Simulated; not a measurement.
## Geometry relaxation, with input and output: MoSe2 (part 1 of 2)

The run: geometry relaxation of MoSe2 (R3m, 3 atoms in the cell). Method and program: DFT PBE, scalar-relativistic, plane waves, PAW, no spin polarisation.

The structure derives from a Materials Project entry. Figures and captions count atoms from 1; the log counts them from 0 in places.

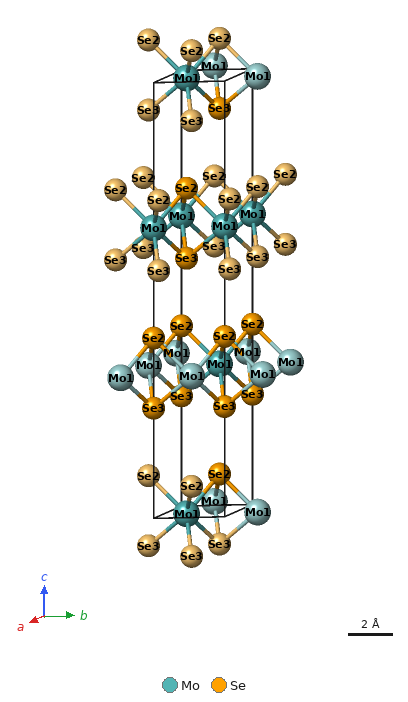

Fig. 1: The structure as given in the input (ball-and-stick view of the cell 3 times as large as that of the calculation, set on its symmetry axes, seen slightly off an axis; neighbours outside the cell are drawn fainter; atoms are numbered from 1 in the order of the input). An atom can appear more than once, as a periodic image.

Results in brief

- outcome: converged
- space group (tolerance 0.01 Å): R3m (160)
- electrons treated: 46
- free energy: −15896.2322 eV
- Fermi energy: 10.092 eV
- gap on the k-point mesh: 1.44 eV
- pressure: 0.01 GPa
- final volume: 71.59 Å³
- largest force (length of the vector) at the end: 0.001 eV/Å
- final cell: a = 7.737 Å, b = 7.737 Å, c = 7.737 Å, α = 24.79°, β = 24.79°, γ = 24.79°
- hardware: 4 threads of Intel Xeon (Granite Rapids), 32 GiB of memory available, shared host
- wall time: 47 s (CPU time 3 min)
- peak memory: 0.72 GiB

The input
```yaml
crystal:
  lattice:
    - [1.6600684646, 0.9584409749, 6.859786385]
    - [-1.6600684646, 0.9584409749, 6.859786385]
    - [0.0, -1.9168819498, 6.859786385]
  atoms:
    - { symbol: Mo, position: [0.66675996, 0.66675996, 0.66675996] }
    - { symbol: Se, position: [0.41384459, 0.41384459, 0.41384459] }
    - { symbol: Se, position: [0.25306245, 0.25306245, 0.25306245] }
basis:
  ecutwfc: 420
kpoints:
  mp_grid: { grid: [12, 12, 12] }
hamiltonian:
  xc: pbe
scf:
  occupations: { method: gaussian, width: 0.02 }
output:
  forces: true
  stress: true
  eigenvalues: true
  write_density: true
  write_potential: true
  elf: true
  volumetric_format: npy
relax:
  adjacent_minimum: "off"
  f_tol: 0.005
  max_steps: 80
  cell: { stress_tol: 0.05 }
```

Launch command:
```bash
dft run input.yaml --threads 4 --pin off --max-ram 10240MiB --backend cpu --events-out ev --progress --plain --runs-dir out
```

Log
```
basis.fft_grid_basis auto: the FFT boxes are laid along the combinations [[1, -1, 0], [0, 1, 0], [0, -1, 1]] of the cell's own vectors, 3.320, 7.123 and 3.320 Å long. The dense box has 24×48×24 points. Along the cell's own vectors, as sized, it would have 48×48×48, 4.00 times as many. Of the 6 symmetry operations that the crystal satisfies within crystal.symmetry.tolerance (time reversal apart; of a slab, those that keep its plane) the dense box along the cell's own vectors carries 6, and the one as laid loses 4 of those. basis.fft_grid_basis: typed keeps the cell's own vectors: state it where this run's energies or levels are differenced outside the engine with another run's, or held beside a run that keeps those vectors. Those combinations have planes normal to reciprocal vector 3, as the cell's own vectors have. Each planar average written beside output.write_density, output.write_potential has a row for each plane of the box: 24. The volumetric files lie along those combinations, not along the cell's own vectors: a cube or XSF file states them, and fields.json those of NumPy files.
Engine: dft, x86_64-unknown-linux-gnu
Pseudopotentials: kind: paw
Pseudopotential: Mo, paw, valence charge 14, recommended cutoff 420 eV (normal), Mo.paw
Pseudopotential: Se, paw, valence charge 16, recommended cutoff 420 eV (normal), Se.paw
Functional definition: PBE
  parameter kappa = 0.804
  parameter beta = 0.06672455060314922
  exchange = pbe_x(kappa = kappa, mu = beta*pi^2/3)
  correlation = pbe_c(beta = beta)
Crystal: 3 atoms, lattice volume = 65.487 Å³
Basis set: ecut = 420 eV, 1289 PW (Γ), FFT grids on a1−a2, a2, −a2+a3, exchange–correlation on 48×96×48 points (8 copies of the dense FFT grid, shifted against one another)
Bands: 28, of which v1, the nominal top of the filled ones, is band 23 counted from 1 (22 counted from 0)
Symmetry: 6 space group operations
Space group: R3m (ITA 160), of the structure as read, at distance tolerance 4.0e-5 Å
k-points: 189 of 1728 (time reversal used)
Non-local potential: Mo, projectors of the file, l = 0: 3, l = 1: 2, l = 2: 2, l = 3: 1
Non-local potential: Se, projectors of the file, l = 0: 2, l = 1: 2, l = 2: 3, l = 3: 1
PAW form: soft (Blöchl's): semilocal exchange-correlation on the pseudo side does not see the compensation charge
PAW one-centre angular grid: Mo, 590 points (default); XC on 64 Gauss nodes
PAW one-centre angular grid: Se, 590 points (default); XC on 64 Gauss nodes
Initial density: superposition of atomic densities (neutral atoms: chi_scale 0, normalization atom), corrected by the library's trained network
Initial wavefunctions: pseudopotential atomic-orbital guess
Functional: x = pbe(κ = 0.804, μ = 0.2195149727645171), c = pbe(β = 0.06672455060314922)
SCF iter   1: F=—  HF=-15896.211928 eV  |F-HF|=—  |Δ(HF+E_count)|=         —  Δρ=4.60e-3  dr2=3.70e-3  ethr=1.77e-3  ⟨swp⟩=6.4  Hψ=21570  notcnv=0
preconditioner: auto → Resta (q_TF=auto, 2.572 Å⁻¹)  ε∞=6.3  [insulator: Δε(μ)=1.140 eV  Ē_g=8.486 eV  σ=0.020 eV  W_gap=1.00  n_scr=22 (ndim 8)  ℏωp=19.5 eV  f_vac=0.126  D(μ)=0.00/eV (n_scr^D=0)  ε∞_Penn≈6.3]
SCF iter   2: F=—  HF=-15896.216859 eV  |F-HF|=—  |Δ(HF+E_count)|=   4.93e-3  Δρ=2.66e-3  dr2=1.36e-3  ethr=8.03e-6  ⟨swp⟩=2.1  Hψ=9399  notcnv=0  defer=189
SCF iter   3: F=—  HF=-15896.219075 eV  |F-HF|=—  |Δ(HF+E_count)|=   2.22e-3  Δρ=2.92e-4  dr2=1.20e-4  ethr=2.96e-6  ⟨swp⟩=2.0  Hψ=7560  notcnv=0  defer=189
SCF iter   4: F=—  HF=-15896.219056 eV  |F-HF|=—  |Δ(HF+E_count)|=   1.87e-5  Δρ=1.47e-4  dr2=2.19e-5  ethr=2.60e-7  ⟨swp⟩=2.0  Hψ=8915  notcnv=0  defer=189
SCF iter   5: F=—  HF=-15896.219082 eV  |F-HF|=—  |Δ(HF+E_count)|=   2.60e-5  Δρ=7.25e-5  dr2=5.36e-6  ethr=4.76e-8  ⟨swp⟩=2.0  Hψ=6199  notcnv=0  defer=189
SCF iter   6: F=—  HF=-15896.219085 eV  |F-HF|=—  |Δ(HF+E_count)|=   3.56e-6  Δρ=2.54e-5  dr2=1.55e-6  ethr=1.16e-8  ⟨swp⟩=2.0  Hψ=7166  notcnv=0  defer=189
SCF iter   7: F=—  HF=-15896.219086 eV  |F-HF|=—  |Δ(HF+E_count)|=   2.48e-7  Δρ=1.23e-5  dr2=2.53e-7  ethr=3.37e-9  ⟨swp⟩=2.0  Hψ=8684  notcnv=0  defer=189
SCF iter   8: F=-15896.219086 eV  HF=-15896.219086 eV  |F-HF|=6.35e-9  |Δ(HF+E_count)|=   9.62e-8  Δρ=2.37e-6  dr2=3.94e-9  ethr=2.17e-10  ⟨swp⟩=13.0  Hψ=39436  notcnv=0
SCF 1 converged in 8 iterations: F = -15896.219086 eV  dr2 = 3.94e-9
  greatest PAW one-centre occupation: 1.000 electrons in one spin orbital (limit 2), on the Se atom at site 2 (counted from 0), in its partial waves of l = 2
relax step   1: F+E_penalty+E_count = -15896.21908570 eV  Δ(F+E_penalty+E_count) = +0.000e0 eV  max|allowed force component| = 2.198e-1 eV/Å  Δτ_max = 0.0000 Å  P = +1.376 GPa  Ω = 65.487 Å³  (8 SCF iters, dr2 threshold 1.00e-7 eV, accepted)
Crystal: 3 atoms, lattice volume = 66.552 Å³
Basis set: ecut = 420 eV, 1343 PW (Γ), FFT grids on a1−a2, a2, −a2+a3, exchange–correlation on 48×96×48 points (8 copies of the dense FFT grid, shifted against one another)
Initial density: handed on by an earlier stage of this run
Initial wavefunctions: those handed on with the density
iter 1 solved again at ethr=3.87e-6 eV; its pass at ethr=3.10e-3 eV (dr2=1.78e-3 eV) is discarded
SCF iter   1: F=—  HF=-15896.222099 eV  |F-HF|=—  |Δ(HF+E_count)|=         —  Δρ=1.26e-3  dr2=1.25e-3  ethr=3.87e-6  ⟨swp⟩=2.0  Hψ=29453  notcnv=0
preconditioner: auto → Resta (q_TF=auto, 2.565 Å⁻¹)  ε∞=6.3  [insulator: Δε(μ)=1.180 eV  Ē_g=8.380 eV  σ=0.020 eV  W_gap=1.00  n_scr=22 (ndim 8)  ℏωp=19.3 eV  f_vac=0.136  D(μ)=0.00/eV (n_scr^D=0)  ε∞_Penn≈6.3]
SCF iter   2: F=—  HF=-15896.221976 eV  |F-HF|=—  |Δ(HF+E_count)|=   1.23e-4  Δρ=7.10e-4  dr2=3.22e-4  ethr=2.71e-6  ⟨swp⟩=2.0  Hψ=5527  notcnv=0
SCF iter   3: F=—  HF=-15896.221955 eV  |F-HF|=—  |Δ(HF+E_count)|=   2.08e-5  Δρ=3.76e-4  dr2=1.25e-4  ethr=7.00e-7  ⟨swp⟩=1.2  Hψ=5621  notcnv=0
SCF iter   4: F=—  HF=-15896.221982 eV  |F-HF|=—  |Δ(HF+E_count)|=   2.67e-5  Δρ=7.39e-5  dr2=5.33e-6  ethr=2.72e-7  ⟨swp⟩=2.1  Hψ=6715  notcnv=0
SCF iter   5: F=—  HF=-15896.221984 eV  |F-HF|=—  |Δ(HF+E_count)|=   2.15e-6  Δρ=3.86e-5  dr2=1.50e-6  ethr=1.16e-8  ⟨swp⟩=2.0  Hψ=9450  notcnv=0
SCF iter   6: F=-15896.221986 eV  HF=-15896.221985 eV  |F-HF|=2.02e-7  |Δ(HF+E_count)|=   1.57e-6  Δρ=1.10e-5  dr2=1.97e-7  ethr=6.52e-10  ⟨swp⟩=7.4  Hψ=37552  notcnv=0
SCF 2 converged in 6 iterations: F = -15896.221986 eV  dr2 = 1.97e-7
relax step   2: F+E_penalty+E_count = -15896.22198552 eV  Δ(F+E_penalty+E_count) = -2.900e-3 eV  max|allowed force component| = 2.448e-1 eV/Å  Δτ_max = 0.0014 Å  P = -0.720 GPa  Ω = 66.552 Å³  energy of the carried Pulay correction = -1.321e-4 eV  (6 SCF iters, dr2 threshold 3.00e-7 eV, accepted)
Crystal: 3 atoms, lattice volume = 67.534 Å³
Basis set: ecut = 420 eV, 1349 PW (Γ), FFT grids on a1−a2, a2, −a2+a3, exchange–correlation on 48×96×48 points (8 copies of the dense FFT grid, shifted against one another)
iter 1 solved again at ethr=9.67e-6 eV; its pass at ethr=3.10e-3 eV (dr2=4.45e-3 eV) is discarded
SCF iter   1: F=—  HF=-15896.227789 eV  |F-HF|=—  |Δ(HF+E_count)|=         —  Δρ=2.19e-3  dr2=4.18e-3  ethr=9.67e-6  ⟨swp⟩=1.8  Hψ=26676  notcnv=0
preconditioner: auto → Resta (q_TF=auto, 2.559 Å⁻¹)  ε∞=6.2  [insulator: Δε(μ)=1.224 eV  Ē_g=8.388 eV  σ=0.020 eV  W_gap=1.00  n_scr=22 (ndim 8)  ℏωp=19.2 eV  f_vac=0.151  D(μ)=0.00/eV (n_scr^D=0)  ε∞_Penn≈6.2]
SCF iter   2: F=—  HF=-15896.226914 eV  |F-HF|=—  |Δ(HF+E_count)|=   8.74e-4  Δρ=1.16e-3  dr2=1.09e-3  ethr=9.09e-6  ⟨swp⟩=2.0  Hψ=6883  notcnv=0
SCF iter   3: F=—  HF=-15896.226721 eV  |F-HF|=—  |Δ(HF+E_count)|=   1.94e-4  Δρ=3.53e-4  dr2=2.15e-4  ethr=2.36e-6  ⟨swp⟩=2.9  Hψ=10188  notcnv=0
SCF iter   4: F=—  HF=-15896.226740 eV  |F-HF|=—  |Δ(HF+E_count)|=   1.95e-5  Δρ=2.10e-4  dr2=5.58e-5  ethr=4.67e-7  ⟨swp⟩=2.2  Hψ=6352  notcnv=0
SCF iter   5: F=—  HF=-15896.226743 eV  |F-HF|=—  |Δ(HF+E_count)|=   2.55e-6  Δρ=5.93e-5  dr2=5.31e-6  ethr=1.21e-7  ⟨swp⟩=2.0  Hψ=5892  notcnv=0
SCF iter   6: F=—  HF=-15896.226746 eV  |F-HF|=—  |Δ(HF+E_count)|=   2.88e-6  Δρ=2.15e-5  dr2=6.90e-7  ethr=1.15e-8  ⟨swp⟩=2.0  Hψ=9450  notcnv=0
SCF iter   7: F=-15896.226747 eV  HF=-15896.226746 eV  |F-HF|=9.54e-8  |Δ(HF+E_count)|=   5.79e-7  Δρ=6.56e-6  dr2=5.65e-8  ethr=6.52e-10  ⟨swp⟩=10.2  Hψ=45915  notcnv=0
SCF 3 converged in 7 iterations: F = -15896.226747 eV  dr2 = 5.65e-8
relax step   3: F+E_penalty+E_count = -15896.22674650 eV  Δ(F+E_penalty+E_count) = -4.761e-3 eV  max|allowed force component| = 4.302e-2 eV/Å  Δτ_max = 0.0296 Å  P = -0.285 GPa  Ω = 67.534 Å³  energy of the carried Pulay correction = -2.520e-4 eV  (7 SCF iters, dr2 threshold 3.00e-7 eV, accepted)
Crystal: 3 atoms, lattice volume = 68.239 Å³
Basis set: ecut = 420 eV, 1361 PW (Γ), FFT grids on a1−a2, a2, −a2+a3, exchange–correlation on 48×96×48 points (8 copies of the dense FFT grid, shifted against one another)
iter 1 solved again at ethr=4.71e-6 eV; its pass at ethr=3.10e-3 eV (dr2=2.17e-3 eV) is discarded
SCF iter   1: F=—  HF=-15896.229316 eV  |F-HF|=—  |Δ(HF+E_count)|=         —  Δρ=2.02e-3  dr2=2.34e-3  ethr=4.71e-6  ⟨swp⟩=2.0  Hψ=29576  notcnv=0
preconditioner: auto → Resta (q_TF=auto, 2.555 Å⁻¹)  ε∞=6.1  [insulator: Δε(μ)=1.279 eV  Ē_g=8.408 eV  σ=0.020 eV  W_gap=1.00  n_scr=22 (ndim 8)  ℏωp=19.1 eV  f_vac=0.163  D(μ)=0.00/eV (n_scr^D=0)  ε∞_Penn≈6.1]
SCF iter   2: F=—  HF=-15896.228844 eV  |F-HF|=—  |Δ(HF+E_count)|=   4.72e-4  Δρ=1.04e-3  dr2=7.23e-4  ethr=4.71e-6  ⟨swp⟩=2.4  Hψ=7256  notcnv=0
SCF iter   3: F=—  HF=-15896.228777 eV  |F-HF|=—  |Δ(HF+E_count)|=   6.71e-5  Δρ=5.06e-4  dr2=2.91e-4  ethr=1.57e-6  ⟨swp⟩=2.9  Hψ=9919  notcnv=0
SCF iter   4: F=—  HF=-15896.228769 eV  |F-HF|=—  |Δ(HF+E_count)|=   7.57e-6  Δρ=1.55e-4  dr2=2.25e-5  ethr=6.34e-7  ⟨swp⟩=2.3  Hψ=6448  notcnv=0
SCF iter   5: F=—  HF=-15896.228779 eV  |F-HF|=—  |Δ(HF+E_count)|=   1.00e-5  Δρ=3.41e-5  dr2=2.86e-6  ethr=4.90e-8  ⟨swp⟩=2.8  Hψ=9110  notcnv=0
SCF iter   6: F=—  HF=-15896.228780 eV  |F-HF|=—  |Δ(HF+E_count)|=   9.83e-7  Δρ=2.18e-5  dr2=1.00e-6  ethr=6.21e-9  ⟨swp⟩=2.0  Hψ=9404  notcnv=0
SCF iter   7: F=-15896.228781 eV  HF=-15896.228781 eV  |F-HF|=4.10e-8  |Δ(HF+E_count)|=   7.86e-7  Δρ=6.51e-6  dr2=3.40e-8  ethr=6.52e-10  ⟨swp⟩=7.4  Hψ=38617  notcnv=0
SCF 4 converged in 7 iterations: F = -15896.228781 eV  dr2 = 3.40e-8
relax step   4: F+E_penalty+E_count = -15896.22878100 eV  Δ(F+E_penalty+E_count) = -2.034e-3 eV  max|allowed force component| = 4.211e-2 eV/Å  Δτ_max = 0.0249 Å  P = +0.214 GPa  Ω = 68.239 Å³  energy of the carried Pulay correction = -3.370e-4 eV  (7 SCF iters, dr2 threshold 3.00e-7 eV, accepted)
Crystal: 3 atoms, lattice volume = 69.544 Å³
Basis set: ecut = 420 eV, 1375 PW (Γ), FFT grids on a1−a2, a2, −a2+a3, exchange–correlation on 48×96×48 points (8 copies of the dense FFT grid, shifted against one another)
iter 1 solved again at ethr=1.00e-5 eV; its pass at ethr=3.10e-3 eV (dr2=4.62e-3 eV) is discarded
SCF iter   1: F=—  HF=-15896.231379 eV  |F-HF|=—  |Δ(HF+E_count)|=         —  Δρ=2.75e-3  dr2=4.58e-3  ethr=1.00e-5  ⟨swp⟩=2.0  Hψ=31496  notcnv=0
preconditioner: auto → Resta (q_TF=auto, 2.547 Å⁻¹)  ε∞=6.1  [insulator: Δε(μ)=1.354 eV  Ē_g=8.406 eV  σ=0.020 eV  W_gap=1.00  n_scr=22 (ndim 8)  ℏωp=18.9 eV  f_vac=0.179  D(μ)=0.00/eV (n_scr^D=0)  ε∞_Penn≈6.1]
SCF iter   2: F=—  HF=-15896.230419 eV  |F-HF|=—  |Δ(HF+E_count)|=   9.61e-4  Δρ=1.44e-3  dr2=1.48e-3  ethr=9.95e-6  ⟨swp⟩=2.5  Hψ=7253  notcnv=0
SCF iter   3: F=—  HF=-15896.230325 eV  |F-HF|=—  |Δ(HF+E_count)|=   9.35e-5  Δρ=7.00e-4  dr2=7.91e-4  ethr=3.21e-6  ⟨swp⟩=2.8  Hψ=10130  notcnv=0
SCF iter   4: F=—  HF=-15896.230251 eV  |F-HF|=—  |Δ(HF+E_count)|=   7.46e-5  Δρ=2.48e-4  dr2=6.16e-5  ethr=1.72e-6  ⟨swp⟩=2.0  Hψ=5538  notcnv=0
SCF iter   5: F=—  HF=-15896.230274 eV  |F-HF|=—  |Δ(HF+E_count)|=   2.31e-5  Δρ=6.63e-5  dr2=9.30e-6  ethr=1.34e-7  ⟨swp⟩=2.0  Hψ=7147  notcnv=0
SCF iter   6: F=—  HF=-15896.230276 eV  |F-HF|=—  |Δ(HF+E_count)|=   2.06e-6  Δρ=3.25e-5  dr2=2.26e-6  ethr=2.02e-8  ⟨swp⟩=2.0  Hψ=9452  notcnv=0
SCF iter   7: F=—  HF=-15896.230277 eV  |F-HF|=—  |Δ(HF+E_count)|=   1.34e-6  Δρ=2.30e-5  dr2=3.99e-7  ethr=4.91e-9  ⟨swp⟩=2.0  Hψ=9455  notcnv=0
SCF iter   8: F=-15896.230277 eV  HF=-15896.230277 eV  |F-HF|=2.59e-8  |Δ(HF+E_count)|=   8.24e-8  Δρ=3.37e-6  dr2=9.70e-9  ethr=6.52e-10  ⟨swp⟩=10.1  Hψ=40445  notcnv=0
SCF 5 converged in 8 iterations: F = -15896.230277 eV  dr2 = 9.70e-9
  Residual-converged pass: ⟨swp⟩=1.0  Hψ=6048  notcnv=0  max |occ|·‖R‖ = 7.1e-9 eV (tolerance 1.0e-8 eV)  dr2=9.70e-9  dr2_onsite=1.20e-9  max |Δocc| = 0.0e0
relax step   5: F+E_penalty+E_count = -15896.23027713 eV  Δ(F+E_penalty+E_count) = -1.496e-3 eV  max|allowed force component| = 6.587e-2 eV/Å  Δτ_max = 0.0331 Å  P = +0.356 GPa  Ω = 69.544 Å³  energy of the carried Pulay correction = -4.922e-4 eV  (8 SCF iters, dr2 threshold 3.00e-7 eV, accepted)
Crystal: 3 atoms, lattice volume = 70.734 Å³
iter 1 solved again at ethr=6.47e-6 eV; its pass at ethr=3.10e-3 eV (dr2=2.98e-3 eV) is discarded
SCF iter   1: F=—  HF=-15896.231721 eV  |F-HF|=—  |Δ(HF+E_count)|=         —  Δρ=1.94e-3  dr2=2.61e-3  ethr=6.47e-6  ⟨swp⟩=2.0  Hψ=30450  notcnv=0
preconditioner: auto → Resta (q_TF=auto, 2.539 Å⁻¹)  ε∞=6.0  [insulator: Δε(μ)=1.401 eV  Ē_g=8.384 eV  σ=0.020 eV  W_gap=1.00  n_scr=22 (ndim 8)  ℏωp=18.7 eV  f_vac=0.190  D(μ)=0.00/eV (n_scr^D=0)  ε∞_Penn≈6.0]
SCF iter   2: F=—  HF=-15896.231192 eV  |F-HF|=—  |Δ(HF+E_count)|=   5.29e-4  Δρ=1.06e-3  dr2=8.40e-4  ethr=5.68e-6  ⟨swp⟩=2.0  Hψ=6648  notcnv=0
SCF iter   3: F=—  HF=-15896.231099 eV  |F-HF|=—  |Δ(HF+E_count)|=   9.32e-5  Δρ=2.32e-4  dr2=5.21e-5  ethr=1.83e-6  ⟨swp⟩=2.0  Hψ=9626  notcnv=0
SCF iter   4: F=—  HF=-15896.231134 eV  |F-HF|=—  |Δ(HF+E_count)|=   3.55e-5  Δρ=1.82e-4  dr2=9.27e-5  ethr=1.13e-7  ⟨swp⟩=2.0  Hψ=8969  notcnv=0
SCF iter   5: F=—  HF=-15896.231126 eV  |F-HF|=—  |Δ(HF+E_count)|=   8.20e-6  Δρ=9.12e-5  dr2=8.99e-6  ethr=1.13e-7  ⟨swp⟩=2.2  Hψ=6841  notcnv=0
SCF iter   6: F=—  HF=-15896.231125 eV  |F-HF|=—  |Δ(HF+E_count)|=   9.33e-7  Δρ=3.18e-5  dr2=1.62e-6  ethr=1.96e-8  ⟨swp⟩=3.0  Hψ=9841  notcnv=0
SCF iter   7: F=-15896.231126 eV  HF=-15896.231126 eV  |F-HF|=5.27e-8  |Δ(HF+E_count)|=   5.33e-7  Δρ=1.21e-5  dr2=1.29e-7  ethr=6.52e-10  ⟨swp⟩=7.6  Hψ=41630  notcnv=0
SCF 6 converged in 7 iterations: F = -15896.231126 eV  dr2 = 1.29e-7
relax step   6: F+E_penalty+E_count = -15896.23112552 eV  Δ(F+E_penalty+E_count) = -8.484e-4 eV  max|allowed force component| = 1.632e-3 eV/Å  Δτ_max = 0.0221 Å  P = +0.007 GPa  Ω = 70.734 Å³  energy of the carried Pulay correction = -6.309e-4 eV  (7 SCF iters, dr2 threshold 3.00e-7 eV, accepted)
Crystal: 3 atoms, lattice volume = 71.507 Å³
Basis set: ecut = 420 eV, 1393 PW (Γ), FFT grids on a1−a2, a2, −a2+a3, exchange–correlation on 48×96×48 points (8 copies of the dense FFT grid, shifted against one another)
iter 1 solved again at ethr=3.19e-6 eV; its pass at ethr=3.10e-3 eV (dr2=1.47e-3 eV) is discarded
```
